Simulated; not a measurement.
Structure data:

```yaml
crystal:
  lattice:
    - [2.52550, 0.00000, 0.00000]
    - [0.00000, 2.52550, 0.00000]
    - [0.00000, 0.00000, 2.52550]
  atoms:
    - { symbol: Ni, position: [0.00000, 0.00000, 0.00000] }
    - { symbol: Ni, position: [0.50000, 0.50000, 0.50000] }
```

What crystal do these data define?

Answer. The element is nickel. Space group: Im-3m (No. 229). Lattice: body-centred cubic. The structure is of the kind named body-centred cubic (W type). The cell holds two atoms. The coordination shell of Ni holds eight Ni in a cubic arrangement at 2.19 Å. Some metal-metal contacts may not be counted. The bonds build a three-dimensional framework.

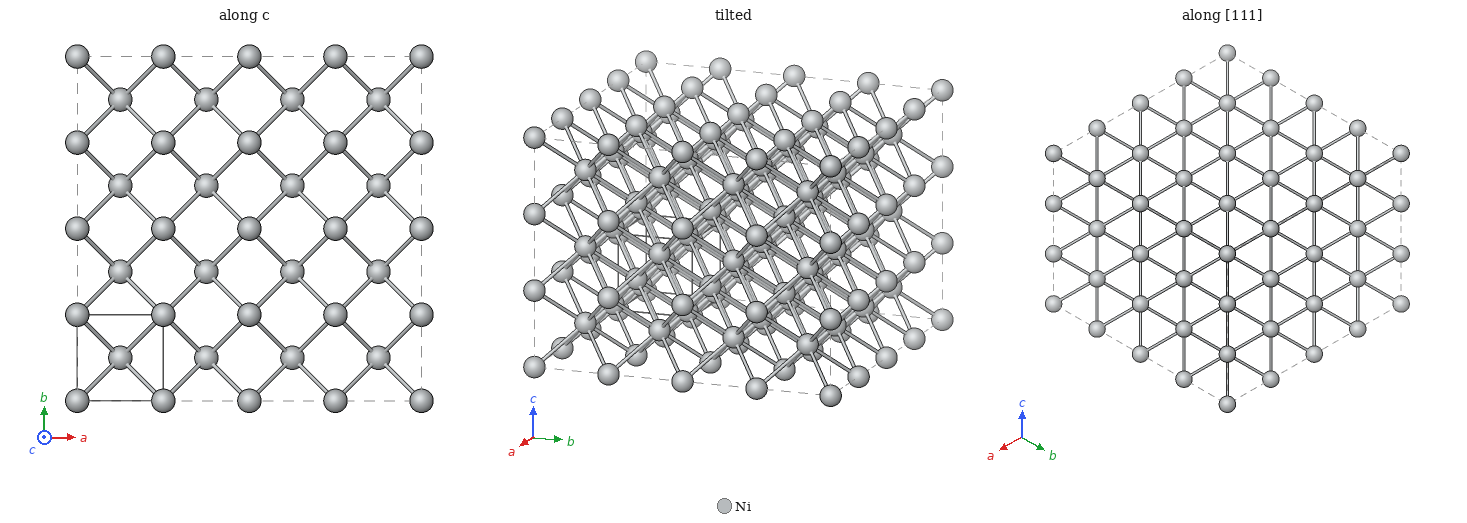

An orthographic ball-and-stick view of the structure, along the c axis, slightly off an axis and along [111]. The solid box is one conventional unit cell, and 4×4×3 cells are shown. Colours: nickel light grey.

Starting structure: a structure listed in the Materials Project. The cell was then strained or its atoms displaced on purpose. An electronic-structure calculation with the program was run on it.

At this level of theory the cell isn't at rest (compressed, at 95 GPa), so its distances can differ from those at equilibrium, the more so the softer the solid.

Time and hardware: the run behind this needed 1.1 s of wall time on one thread of Arm Neoverse V2, with a peak memory of 0.27 GiB. The command was `dft run input.yaml --threads 1 --pin off --max-ram 3072MiB --backend cpu --events-out ev --progress --plain --runs-dir out`. The host was shared with other jobs. The program was a development build.
